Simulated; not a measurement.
**Single-point calculation, with input and output: Ta₂₃SbN₂₄ (part 2 of 2)**

The same run, continued: Ta₂₃SbN₂₄ (defect cell, 48 atoms in the cell); DFT PBE, scalar-relativistic, plane waves, PAW, spin-polarised; cutoff 420 eV, 2×2×2 k-mesh, Gaussian smearing of 0.05 eV, collinear spins. The structure derives from an entry of the Crystallography Open Database.

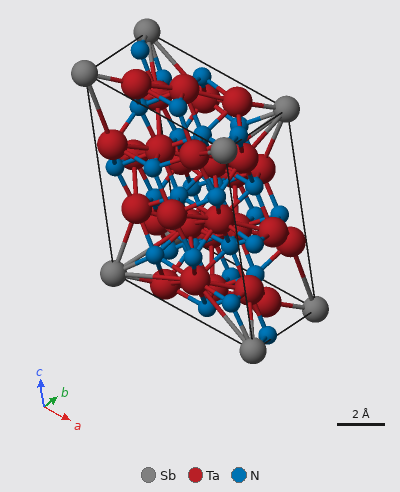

**Figure 1.** The structure (ball-and-stick view of the cell of the calculation, seen slightly off an axis). An atom can appear more than once, as a periodic image.

**Log, continued**
```
--- Forces (eV/Å), atoms counted from 1 ---
  atom   1  Sb     0.02500119    -0.02176411     0.01987897
  atom   2  Ta     0.00113446    -0.00109511     0.00753753
  atom   3  Ta    -0.00130118     0.00374991     0.00019747
  atom   4  Ta     0.01334336     0.00635005     0.00523616
  atom   5  Ta     0.00149638    -0.00406180     0.00314828
  atom   6  Ta    -0.01787042     0.00297007     0.00551651
  atom   7  Ta     0.01106893    -0.00754324     0.00087819
  atom   8  Ta     0.01629855    -0.00096686     0.00046839
  atom   9  Ta     0.00379544     0.00555786     0.00322340
  atom  10  Ta    -0.01098213     0.02302598     0.00270468
  atom  11  Ta    -0.00498327    -0.01724859    -0.00021225
  atom  12  Ta     0.00065120    -0.00390115    -0.00034156
  atom  13  Ta    -0.00799746    -0.00039050     0.00730684
  atom  14  Ta    -0.00700558    -0.00067731    -0.00974943
  atom  15  Ta    -0.01026884    -0.02051697    -0.01089619
  atom  16  Ta    -0.00756975     0.00022232    -0.00376974
  atom  17  Ta    -0.00374237    -0.00581696    -0.00231540
  atom  18  Ta     0.00421172     0.01003108    -0.00442051
  atom  19  Ta    -0.00903812     0.00787041    -0.00375261
  atom  20  Ta    -0.01219730     0.00158575    -0.00152793
  atom  21  Ta     0.00020137     0.00566549    -0.00092946
  atom  22  Ta    -0.00637639    -0.00581614    -0.00196884
  atom  23  Ta    -0.00269542     0.00509186    -0.00016141
  atom  24  Ta     0.01490835     0.01785364    -0.00932842
  atom  25  N      0.00208611     0.00101212     0.00338035
  atom  26  N     -0.00370402    -0.00448491    -0.00216607
  atom  27  N     -0.00381508     0.00697510    -0.00362057
  atom  28  N     -0.00670668    -0.00236936    -0.00143009
  atom  29  N      0.00468139    -0.00079153    -0.00524440
  atom  30  N      0.00457377    -0.00282227    -0.00710994
  atom  31  N     -0.00622906    -0.00060536    -0.00528575
  atom  32  N      0.00206266     0.01033155    -0.00123605
  atom  33  N      0.00110921     0.00344924     0.00197479
  atom  34  N     -0.00028077    -0.00309394     0.00429100
  atom  35  N      0.00393542    -0.00212234     0.03356535
  atom  36  N     -0.00289032     0.00136856    -0.00310994
  atom  37  N     -0.00664547    -0.00149019     0.00431653
  atom  38  N      0.00383888     0.00654711    -0.01635452
  atom  39  N     -0.00545229    -0.00683632     0.00096429
  atom  40  N      0.00380669    -0.00051293     0.00239427
  atom  41  N      0.00748282    -0.00010896     0.00471247
  atom  42  N      0.00230788    -0.00646908     0.00628847
  atom  43  N      0.00318717     0.01102280    -0.00276747
  atom  44  N      0.00422697    -0.00384763     0.00201440
  atom  45  N     -0.00182063    -0.00536279    -0.01458686
  atom  46  N     -0.00214716     0.00544351     0.00409545
  atom  47  N      0.00563365    -0.00537406    -0.00880450
  atom  48  N      0.00072156    -0.00006115    -0.00303277
  max |Σ_I F_I| component: 4.54e-5 eV/Å
--- Band table (eV; the first three rows and the last of 16) ---
  k-point 0 ↑: bands = ["-46.0971", "-46.0897", "-45.9079", "-45.8908", "-45.8404", "-45.8260", "-45.8168", "-45.7992", "-45.7563", "-45.7518", ... 56 levels left out ..., "-12.2999", "-12.2627", "-12.2470", "-12.2387", "-12.2054", "-12.1825", "-12.1812", "-12.1674", "-12.1591", "-12.1468", "-12.1044", "-12.0977", "-12.0563", "-12.0458", "-12.0314", "-11.9873", "-11.9665", "-11.9570", "-11.9227", "-11.8590", "-11.7463", "-11.4049", "-11.3681", "-11.3137", "-11.2543", "-11.2245", "-8.4748", "-8.4689", "-8.4264",
      "-8.4226", "-8.4039", "3.7289", "5.1374", "5.3171", "5.4233", "5.6649", "5.7961", "5.8065", "5.8868", "5.9197", "6.0743", "6.1091", "6.1314", "6.1513", "6.1865", "6.1930", "6.2193", "6.2748", "6.2776", "6.2891", "6.3593", "6.5117", "6.5153", "7.0272", "7.4007", "10.7988", "13.0123", "13.2895", "13.4638", "13.6600", "13.7912", "14.0246", "14.1571", "14.2015", "14.2118", "14.2266", "14.2800", "14.3246", "14.3397",
      "14.3754", "14.3911", "14.5213", "14.5330", "14.5722", "14.5802", "14.7635", "14.7852", "14.9151", "15.0764", "15.1244", "15.3426", "15.4241", "15.4811", "15.5868", "15.7121", "15.7652", "15.8441", "15.8881", "15.9053", "15.9398", "15.9653", "16.0755", "16.1893", "16.2350", "16.2926", "16.2945", "16.4455", "16.4647", "16.5459", "16.6734", "16.7808", "16.7871", "16.8200", "16.9127", "16.9151", "17.0165", "17.0203", "17.0933", "17.1440",
      "17.2389", "17.2787", "17.3699", "17.5165", "17.5931", "17.7046", "17.7403", "17.8843", "17.9840", "18.2775", "18.4365", "18.5017", "18.6132", "18.6890", "18.7529", "18.7556", "18.8066", "19.0490", "19.2017", "19.2721", "19.3666", "19.4458", "20.4136", "20.5058", "20.7327", "20.9141", "20.9178", "21.0141", "21.1117", "21.1265", "21.1519", "21.1847", "21.2351", "21.2400", "21.2828", "21.3296", "21.4507", "21.5410", "21.6070", "21.8398",
      "21.9646", "22.0238", "22.1047", "22.1407", "22.2305", "22.3526", "22.3876", "22.4783", "22.9665", "22.9860", "23.1279", "23.3591", "23.9812", "24.0230", "24.2963", "24.3906", "24.4225", "24.4512", "24.5619", "24.5720", "24.7138", "24.7447", "24.9093", "24.9908", "25.0970", "25.2957", "25.3844", "25.4901", "25.5078", "25.5549", "25.6434", "25.6505", "25.7249", "25.7529", "25.7776", "25.8542", "25.9177", "25.9918", "26.0635", "26.1560",
      "26.2073", "26.3035", "26.3911", "26.4247", "26.5016", "26.5951", "26.6057", "26.6729", "26.7002", "26.7438", "26.7649"]
  k-point 1 ↑: bands = ["-46.0967", "-46.0901", "-45.9031", "-45.8970", "-45.8390", "-45.8260", "-45.8189", "-45.7963", "-45.7546", "-45.7513", ... 56 levels left out ..., "-12.2959", "-12.2844", "-12.2611", "-12.2595", "-12.2452", "-12.2356", "-12.1705", "-12.1438", "-12.1248", "-12.0984", "-12.0975", "-12.0824", "-12.0517", "-12.0437", "-12.0302", "-12.0265", "-12.0003", "-11.9668", "-11.9044", "-11.8597", "-11.7464", "-11.3998", "-11.3789", "-11.3038", "-11.2588", "-11.2240", "-8.4748", "-8.4689", "-8.4264",
      "-8.4225", "-8.4039", "4.0331", "4.4007", "5.4660", "5.5840", "5.6702", "5.7609", "5.8022", "5.8949", "5.9559", "5.9604", "5.9774", "6.0657", "6.1053", "6.1710", "6.1956", "6.2366", "6.3283", "6.3611", "6.4207", "6.5233", "6.6696", "6.8253", "6.9222", "7.1127", "10.7733", "13.1431", "13.4017", "13.5006", "13.6687", "13.6871", "13.6967", "13.7155", "13.9029", "13.9323", "14.0510", "14.1606", "14.2084", "14.3801",
      "14.3871", "14.4629", "14.4870", "14.6393", "14.7050", "14.7125", "14.8106", "14.9425", "15.0357", "15.0485", "15.1973", "15.2933", "15.5723", "15.5756", "15.6465", "15.7030", "15.7252", "15.7784", "15.8317", "15.9491", "16.1241", "16.2089", "16.2887", "16.3115", "16.4116", "16.4821", "16.5226", "16.5751", "16.6724", "16.7506", "16.8392", "16.8435", "16.9304", "16.9764", "16.9915", "17.0272", "17.0538", "17.1539", "17.1944", "17.2253",
      "17.2815", "17.4213", "17.4561", "17.5046", "17.5564", "17.7233", "17.7738", "17.8025", "17.8681", "17.9227", "18.0911", "18.1880", "18.2524", "18.2538", "18.3260", "18.4870", "18.5866", "18.6216", "19.0050", "19.1290", "19.8827", "20.0558", "20.0873", "20.1071", "20.2039", "20.3884", "20.5444", "20.8768", "20.9630", "21.0131", "21.0423", "21.1047", "21.1053", "21.1623", "21.2615", "21.3458", "21.3612", "21.5733", "21.5785", "21.9163",
      "22.4880", "22.5463", "22.5718", "22.6967", "22.8323", "22.8829", "23.0457", "23.1198", "23.2804", "23.3347", "23.3522", "23.4505", "23.6388", "23.6835", "23.7928", "24.0151", "24.1041", "24.2988", "24.3337", "24.5268", "24.6668", "24.7987", "24.8310", "24.9477", "25.0977", "25.1310", "25.2648", "25.3252", "25.4025", "25.4297", "25.5475", "25.5941", "25.6430", "25.7239", "25.8235", "25.9590", "25.9912", "26.0731", "26.1112", "26.1383",
      "26.2924", "26.2984", "26.3613", "26.3776", "26.4794", "26.6681", "26.8818", "26.9683", "26.9791", "27.0086", "27.1819"]
  k-point 2 ↑: bands = ["-46.0952", "-46.0885", "-45.8969", "-45.8643", "-45.8624", "-45.8132", "-45.8098", "-45.8011", "-45.7994", "-45.7885", ... 56 levels left out ..., "-12.2381", "-12.2029", "-12.1909", "-12.1709", "-12.1584", "-12.1324", "-12.1218", "-12.1028", "-12.0962", "-12.0820", "-12.0483", "-12.0453", "-12.0231", "-12.0048", "-11.9876", "-11.8376", "-11.7732", "-11.7503", "-11.7308", "-11.7161", "-11.6711", "-11.6670", "-11.6180", "-11.6147", "-11.5891", "-11.5880", "-8.4749", "-8.4690", "-8.4267",
      "-8.4225", "-8.3950", "4.3139", "4.7409", "5.1910", "5.2606", "5.5977", "5.6150", "5.7124", "5.7475", "5.8061", "5.8638", "5.9784", "6.1067", "6.1732", "6.2215", "6.3316", "6.4157", "6.4276", "6.4790", "6.5813", "6.6011", "6.6637", "6.7414", "6.7900", "6.8395", "10.8880", "13.2144", "13.3663", "13.4805", "13.6541", "13.7087", "13.7627", "13.8647", "13.9117", "13.9567", "13.9748", "14.2449", "14.2700", "14.4627",
      "14.6187", "14.6678", "14.7372", "14.7851", "14.8957", "14.9744", "15.0469", "15.1388", "15.2438", "15.2911", "15.3034", "15.4014", "15.5148", "15.5365", "15.6404", "15.7145", "15.7514", "15.7839", "15.9160", "15.9959", "16.0398", "16.1555", "16.1902", "16.2439", "16.2555", "16.3020", "16.3746", "16.4247", "16.4912", "16.5585", "16.6490", "16.7124", "16.7882", "16.8042", "16.9535", "16.9954", "17.0227", "17.1403", "17.1953", "17.2141",
      "17.2588", "17.3134", "17.4033", "17.4257", "17.5028", "17.5563", "17.6247", "17.7242", "17.7572", "17.8310", "17.8735", "17.9534", "17.9866", "18.1094", "18.2405", "18.2709", "18.5349", "18.6601", "19.4025", "19.5640", "19.7111", "19.7694", "19.8431", "19.9621", "20.0012", "20.0574", "20.1630", "20.2915", "20.6005", "20.7215", "21.2832", "21.2959", "21.4484", "21.5013", "21.5736", "21.6634", "21.7187", "21.7716", "21.9638", "22.0567",
      "22.1959", "22.3059", "22.3645", "22.6218", "22.7824", "22.9071", "22.9787", "23.1658", "23.2943", "23.4015", "23.5073", "23.5763", "23.8648", "23.9614", "23.9975", "24.0254", "24.1513", "24.3612", "24.3971", "24.4817", "24.6123", "24.6856", "24.7097", "24.9583", "24.9975", "25.1257", "25.2723", "25.3529", "25.4935", "25.5987", "25.6284", "25.7786", "25.8139", "25.9312", "25.9864", "26.0320", "26.0748", "26.1070", "26.1933", "26.2338",
      "26.2558", "26.3448", "26.3749", "26.4349", "26.5718", "26.5950", "26.6968", "26.8259", "26.9384", "26.9996", "27.0943"]
  k-point 7 ↓: bands = ["-46.0958", "-46.0893", "-45.8932", "-45.8814", "-45.8539", "-45.8379", "-45.8227", "-45.7938", "-45.7785", "-45.7568", ... 56 levels left out ..., "-12.3597", "-12.3457", "-12.3187", "-12.2764", "-12.2167", "-12.2053", "-12.1689", "-12.1384", "-12.1030", "-12.1012", "-12.0958", "-12.0376", "-12.0282", "-12.0240", "-12.0124", "-11.9778", "-11.9736", "-11.9662", "-11.9452", "-11.8667", "-11.7324", "-11.3629", "-11.3459", "-11.3042", "-11.2783", "-11.2722", "-8.4751", "-8.4689", "-8.4264",
      "-8.4225", "-8.4041", "4.6026", "5.2636", "5.2789", "5.2994", "5.4015", "5.4018", "5.4979", "5.5186", "5.8069", "5.9135", "5.9675", "6.0671", "6.1869", "6.2292", "6.2461", "6.2559", "6.3438", "6.3499", "6.3725", "6.3881", "6.5302", "6.5902", "7.1612", "7.2429", "10.9223", "12.7605", "13.2117", "13.5737", "13.8417", "13.8540", "14.1374", "14.1703", "14.2550", "14.3675", "14.3839", "14.4586", "14.6102", "14.6714",
      "14.7382", "14.7569", "14.7961", "14.8386", "14.8886", "14.9344", "14.9699", "15.1191", "15.1896", "15.4062", "15.4593", "15.5048", "15.5379", "15.6725", "15.7234", "15.9217", "15.9350", "15.9848", "16.0075", "16.0480", "16.0953", "16.1495", "16.1984", "16.2151", "16.2789", "16.3004", "16.3324", "16.3449", "16.3839", "16.4134", "16.4549", "16.4818", "16.7038", "16.7169", "16.7805", "16.7919", "16.8352", "16.9312", "16.9873", "17.0051",
      "17.0583", "17.1555", "17.2591", "17.3648", "17.3754", "17.3826", "17.4907", "17.5058", "17.5691", "17.6234", "17.7940", "17.8647", "17.8776", "18.0203", "18.0313", "18.1300", "18.1898", "18.2764", "18.7907", "18.8059", "18.9255", "18.9295", "18.9960", "19.3444", "20.4975", "20.5905", "20.7513", "20.7823", "20.9082", "20.9584", "21.1530", "21.2574", "21.4739", "21.5036", "21.8477", "22.0000", "22.0244", "22.2056", "22.2691", "22.4204",
      "22.5222", "22.6064", "22.6923", "22.8799", "22.9915", "23.0615", "23.3052", "23.4360", "23.4932", "23.5919", "23.6078", "23.9249", "23.9261", "24.0517", "24.1913", "24.2776", "24.3037", "24.3284", "24.3289", "24.4605", "24.4889", "24.5933", "24.6029", "24.8968", "25.1650", "25.2819", "25.3026", "25.3902", "25.4707", "25.5808", "25.7129", "25.7281", "25.8360", "26.0176", "26.0524", "26.1397", "26.2676", "26.3414", "26.4814", "26.4945",
      "26.5078", "26.5321", "26.5858", "26.6606", "26.6621", "26.6995", "26.7290", "26.8303", "26.9764", "26.9952", "27.0788"]
--- Löwdin populations: 48 sites ---
  site symbol       q [e]    m [muB]
     0     Sb     13.5667    -0.0000
     1     Ta     12.2491    -0.0000
     2     Ta     12.2640    -0.0000
     3     Ta     12.1930    -0.0000
     4     Ta     12.2805     0.0000
     5     Ta     12.2820    -0.0000
     6     Ta     12.2968    -0.0000
     7     Ta     12.2969    -0.0000
     8     Ta     12.2803     0.0000
     9     Ta     12.2815    -0.0000
    10     Ta     12.1924     0.0000
    11     Ta     12.2638    -0.0000
    12     Ta     12.4261    -0.0000
    13     Ta     12.4124    -0.0000
    14     Ta     12.2811    -0.0000
    15     Ta     12.2802    -0.0000
    16     Ta     12.2617    -0.0000
    17     Ta     12.2555    -0.0000
    18     Ta     12.2249     0.0000
    19     Ta     12.2248    -0.0000
    20     Ta     12.2618    -0.0000
    21     Ta     12.2556    -0.0000
    22     Ta     12.2804    -0.0000
    23     Ta     12.2813    -0.0000
    24      N      5.7296     0.0000
    25      N      5.6590     0.0000
    26      N      5.6711     0.0000
    27      N      5.6680     0.0000
    28      N      5.6685     0.0000
    29      N      5.6685    -0.0000
    30      N      5.6710     0.0000
    31      N      5.6680     0.0000
    32      N      5.6591     0.0000
    33      N      5.7297     0.0000
    34      N      5.7741     0.0000
    35      N      5.6757     0.0000
    36      N      5.6662     0.0000
    37      N      5.7201     0.0000
    38      N      5.6561     0.0000
    39      N      5.6677     0.0000
    40      N      5.6703     0.0000
    41      N      5.6702    -0.0000
    42      N      5.6562     0.0000
    43      N      5.6677     0.0000
    44      N      5.7202     0.0000
    45      N      5.6663     0.0000
    46      N      5.6940     0.0000
    47      N      5.6816    -0.0000
  spilling = 0.003982 (of n_electrons = 434.000000)
--- Bader charges: 48 sites ---
  site symbol  charge [e]  shift [e]    m [muB]
     0     Sb      1.5758     0.0018     0.0000
     1     Ta      1.6625     0.0008     0.0000
     2     Ta      1.6659     0.0012     0.0000
     3     Ta      1.7889     0.0013     0.0000
     4     Ta      1.6150     0.0006     0.0000
     5     Ta      1.6274     0.0008     0.0000
     6     Ta      1.5877     0.0005     0.0000
     7     Ta      1.5877     0.0005     0.0000
     8     Ta      1.6155     0.0006     0.0000
     9     Ta      1.6281     0.0008     0.0000
    10     Ta      1.7897     0.0013     0.0000
    11     Ta      1.6662     0.0012     0.0000
    12     Ta      1.4907     0.0015     0.0000
    13     Ta      1.5246     0.0014     0.0000
    14     Ta      1.6279     0.0008     0.0000
    15     Ta      1.6288     0.0009     0.0000
    16     Ta      1.6672     0.0009     0.0000
    17     Ta      1.6817     0.0012     0.0000
    18     Ta      1.7143     0.0011     0.0000
    19     Ta      1.7145     0.0011     0.0000
    20     Ta      1.6669     0.0009     0.0000
    21     Ta      1.6813     0.0012     0.0000
    22     Ta      1.6284     0.0009     0.0000
    23     Ta      1.6273     0.0008     0.0000
    24      N     -1.6299     0.0010     0.0000
    25      N     -1.6563     0.0010     0.0000
    26      N     -1.6420     0.0008     0.0000
    27      N     -1.6545     0.0009     0.0000
    28      N     -1.6548     0.0008     0.0000
    29      N     -1.6548     0.0008     0.0000
    30      N     -1.6421     0.0008     0.0000
    31      N     -1.6547     0.0009     0.0000
    32      N     -1.6563     0.0010     0.0000
    33      N     -1.6297     0.0010     0.0000
    34      N     -1.6349     0.0007     0.0000
    35      N     -1.6535     0.0006     0.0000
    36      N     -1.6455     0.0009     0.0000
    37      N     -1.6179     0.0002     0.0000
    38      N     -1.6581     0.0012     0.0000
    39      N     -1.6444     0.0006     0.0000
    40      N     -1.6456     0.0008     0.0000
    41      N     -1.6456     0.0008     0.0000
    42      N     -1.6580     0.0011     0.0000
    43      N     -1.6444     0.0006     0.0000
    44      N     -1.6178     0.0002     0.0000
    45      N     -1.6456     0.0009     0.0000
    46      N     -1.6293     0.0014     0.0000
    47      N     -1.6483     0.0005     0.0000
  estimated error of the sums over rays = 1.0e-3 e
```

**Summary**

| quantity | value |
| --- | --- |
| outcome | converged |
| electrons treated | 434 |
| free energy | −244152.2407 eV |
| Fermi energy | 22.431 eV |
| gap on the k-point mesh | none (metallic) |
| net moment of the cell | 0.00 μB |
| integrated absolute moment | 0.00 μB |
| largest force (length of the vector) | 0.039 eV/Å |
| hardware | 8 threads of AMD EPYC (Zen 5), 32 GiB of memory available, shared host |
| wall time | 72 s (CPU time 9.5 min) |
| peak memory | 4.9 GiB |

**Notes**

Warnings of the run: starting moments were lost or changed. Spin–orbit coupling is left out, which matters for Ta.
